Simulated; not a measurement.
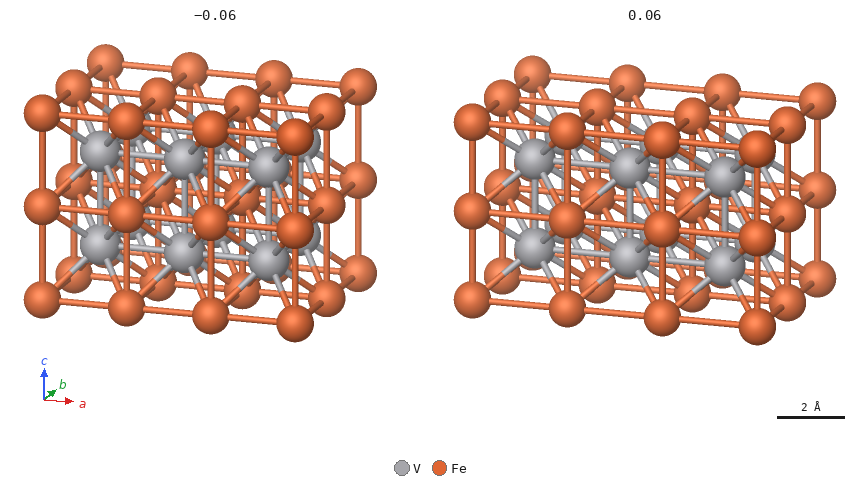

Solid VFe (set up in Pm-3m), under uniaxial strain along a (b, c relaxed, atoms fixed by symmetry), with energies (extrapolated to zero smearing) counted from the relaxed crystal, which is the row at zero. The picture shows the first and the last member. A ball-and-stick model of the cell of the calculation, repeated 3 × 2 × 2 with one cell outlined, seen slightly off an axis.

Computed with an electronic-structure code: DFT PBEsol, scalar-relativistic, plane waves, PAW. (plane-wave cutoff 420 eV; k-point mesh 14 × 14 × 14; occupations gaussian; smearing width 0.1 eV; collinear spin; force threshold 0.008 eV/Å)

| strain | energy (meV/atom) | a (Å) | b (Å) |
| --- | --- | --- | --- |
| −0.06 | 18.85 | 2.669 | 2.905 |
| −0.04 | 7.31 | 2.725 | 2.884 |
| −0.02 | 1.53 | 2.782 | 2.862 |
| 0.0 | 0.00 | 2.839 | 2.839 |
| 0.02 | ? | ? | ? |
| 0.04 | 6.23 | 2.952 | 2.791 |
| 0.06 | 13.38 | 3.009 | 2.765 |

Q: Estimate the missing row from the others, and compare with the calculation.

A: A parabola through three neighbouring rows (0.0, 0.04, 0.06) gives, with Lagrange weights, (0.3333)(0.00) + (1.0000)(6.23) + (−0.3333)(13.38) = 1.77 meV/atom. The calculation gives 1.39 meV/atom (a = 2.896 Å, b = 2.815 Å). The estimate is 0.38 meV/atom too high. From the first member to the last: V–V 2.669 → 3.009 Å, Fe–Fe 2.669 → 3.009 Å, Fe–Fe 2.905 → 2.765 Å.

The whole series:

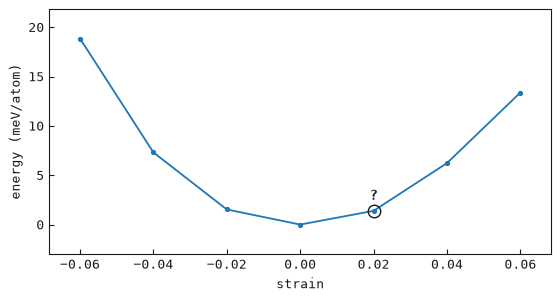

The cells carry a magnetic moment (0.7 to 0.8 μB per cell in all, first to last member); only the order that this cell allows was tried.

Wall time of the runs with 2 atoms in the input, where recorded: PBEsol single point, 21 s; PBEsol cell relaxation (6 runs), 59 to 88 s each. They ran on one thread (processor not recorded). This isn't a like-for-like benchmark. The program was a development build.
